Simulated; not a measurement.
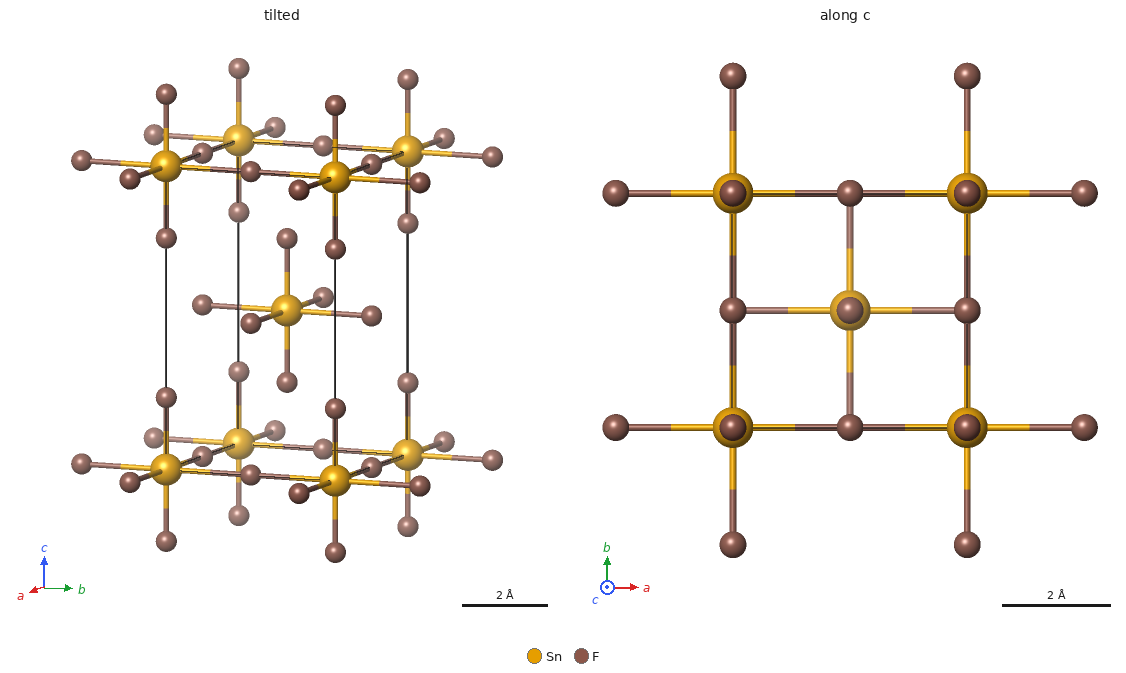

The crystal in a ball-and-stick representation, seen slightly off an axis and along the c axis. The frame is the conventional unit cell; atoms at its boundary are shown with their periodic copies. Some atoms of the next cells are drawn as well. Cell: a = 4.374 Å, b = 4.374 Å, c = 7.296 Å, α = 90.00°, β = 90.00°, γ = 90.00°.

Describe the crystal.

- Formula: SnF₄.
- It belongs to space group I4/mmm (No. 139) and has a body-centred tetragonal lattice.
- Counting shared atoms by their share gives 2 Sn, 8 F, or 10 atoms.
- Sn is coordinated by six F in a distorted octahedral arrangement at about 1.7 to 2.2 Å. F takes two kinds of site: 4e with one Sn at about 1.7 Å; 4c with two Sn in a linear arrangement at about 2.2 Å.
- The bonds build SnF4 layers parallel to (001).

The initial geometry was a structure as deposited in the Crystallography Open Database. The cell was then strained or its atoms displaced on purpose. It was run through an electronic-structure code as a DFT input.

At this level of theory the cell isn't at rest (force components up to 5.2 eV/Å), so its distances can differ from those at equilibrium, the more so the softer the solid.

Run time: the LDA single point behind this (5 atoms in its input) needed 2.9 s on one thread (processor not recorded). The program was a development build.
